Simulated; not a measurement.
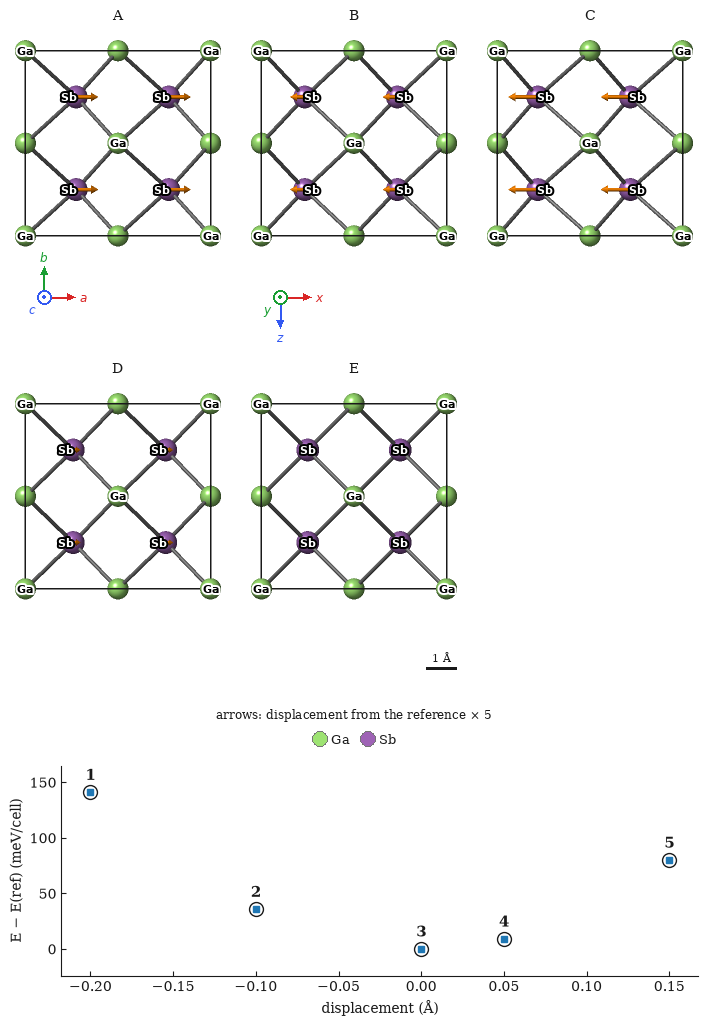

Solid GaSb (F-43m): the whole Sb sublattice is shifted rigidly, along Cartesian [1 0 0], all else fixed. The frames are shuffled; the numbered points of the plot belong to them. A ball-and-stick model of the conventional cell (4 times the calculation's cell), seen along the c axis. Orange arrows: displacements from the reference. Lengths and directions refer to the drawn axes.

Level of theory: DFT PBE, scalar-relativistic, plane waves, PAW. Set-up: plane-wave cutoff 420 eV; k-point mesh 16 × 16 × 16; occupations gaussian; smearing width 0.15 eV; no spin polarisation. Energies (free energies at the smearing named) are counted from the relaxed crystal.

**Match the frames to the points.**

Point 1 is frame C (the displacement −0.20 Å, 141.0 meV/cell); 2 is frame B (the displacement −0.10 Å, 35.7 meV/cell); 3 is frame E (the displacement 0.00 Å, 0.0 meV/cell); 4 is frame D (the displacement 0.05 Å, 9.0 meV/cell); 5 is frame A (the displacement 0.15 Å, 79.9 meV/cell). The lowest computed point lies at the displacement 0.00 Å (0.0 meV/cell). A fit over the points gives a curvature at zero of about 7.1 eV/Å² per cell. At the highest point the shortest interatomic distance is 2.58 Å, against 2.69 Å in the reference. The distortion takes the space group from F-43m to Imm2.

Cost: 5 of the runs behind this (PBE single point; inputs of 2 atoms) took 7.8 to 35 s of wall time each (median 27 s), on one thread of Intel Xeon 6975P-C (Granite Rapids). Launch command: `dft run input.yaml --threads 1 --pin off --max-ram 2560MiB --backend cpu --events-out ev --progress --plain --runs-dir out`. The hosts were shared, so the times are rough. The program was a development build.
